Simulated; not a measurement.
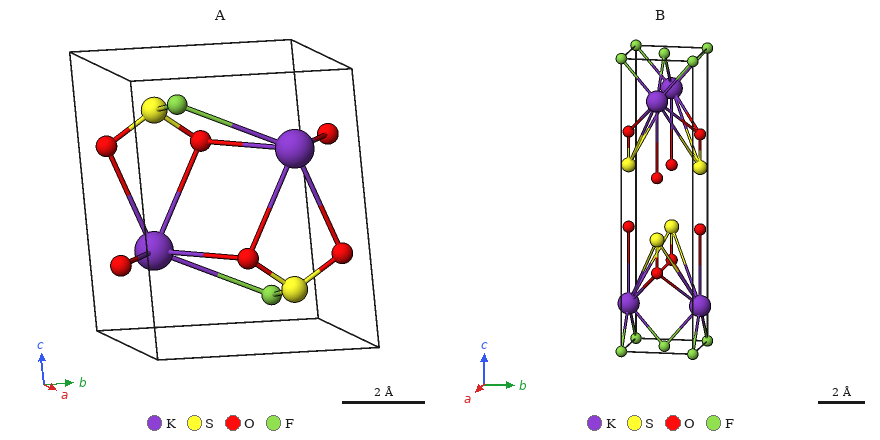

Two structures of KSO2F, each relaxed to rest (conventional cells in solid outline, small ones repeated, not to one scale). Method: DFT PBEsol, scalar-relativistic, plane waves, PAW, without spin polarisation.

> What are A and B?

A: 10 atoms a cell on a primitive monoclinic lattice, P2_1/m. B: 10 atoms a cell on a primitive tetragonal lattice, P4/nmm.

> Which is the more stable form at this level of theory?

A is lower, by 846 meV/atom at this level of theory (energies at zero smearing). Volumes: A 17.4, B 13.2 Å³/atom.

One or both may be structure types tried for this composition rather than known phases.

Timing: of two timed runs behind this (PBEsol cell relaxation), the shorter took 2.1 min of wall time and the longer 2.2 min, on one thread of Intel Xeon Platinum 8375C (Ice Lake). Shared hosts; development build.
